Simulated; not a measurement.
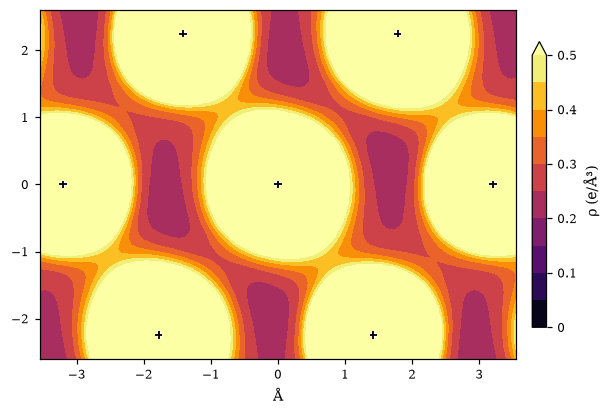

The valence charge density (pseudo) on a plane through atoms (crosses mark nuclei in the plane).

The calculation used an electronic-structure code, DFT PBEsol, scalar-relativistic, plane waves, PAW.

Candidates:
A. ZrS, a = 3.56 Å, b = 3.56 Å, c = 4.83 Å, α = 90.00°, β = 90.00°, γ = 90.00°. Space group I4/mmm; changed on purpose from its base cell (strain -0.040 along x and y, -0.080 along z, atoms carried along); computed pressure about 23 GPa in this cell.
B. Au, a = 2.83 Å, b = 4.88 Å, c = 2.90 Å, α = 90.00°, β = 117.57°, γ = 90.00°. Space group P2₁/m; changed on purpose from its base cell (strain +0.0562 x Voigt [0, 0, 0, 0, 0, 1], atoms carried along); computed pressure about −6 GPa in this cell.
C. TaRu, a = 4.68 Å, b = 3.31 Å, c = 4.16 Å, α = 90.00°, β = 92.58°, γ = 90.00°. Space group C2/m; a structure from a database of computed crystals, not necessarily the ambient phase; changed on purpose from its base cell (strain +0.0450 x Voigt [0, 0, 0, 1, 0, 0], atoms carried along); computed pressure about −8 GPa in this cell; computed without spin polarisation.

Q: Which system is this?

A: Candidate C: TaRu on the (111) plane of the conventional cell, which holds Ta and Ru. Ta–Ru (2.66 Å): ρ at the midpoint is about 0.42 e/Å³. Ta–Ta (2.87 Å): the density is about 0.3 e/Å³ at the midpoint.

Timing: 3 timed runs behind this (PBEsol single point; inputs of 2 atoms) took 25 to 76 s of wall time each, on one thread of Intel Xeon at 2.5 GHz (Skylake/Cascade Lake). Launch command: `dft run input.yaml --threads 1 --pin off --max-ram 2560MiB --backend cpu --events-out ev --progress --plain --runs-dir out`. The hosts were shared, and the program was a development build.
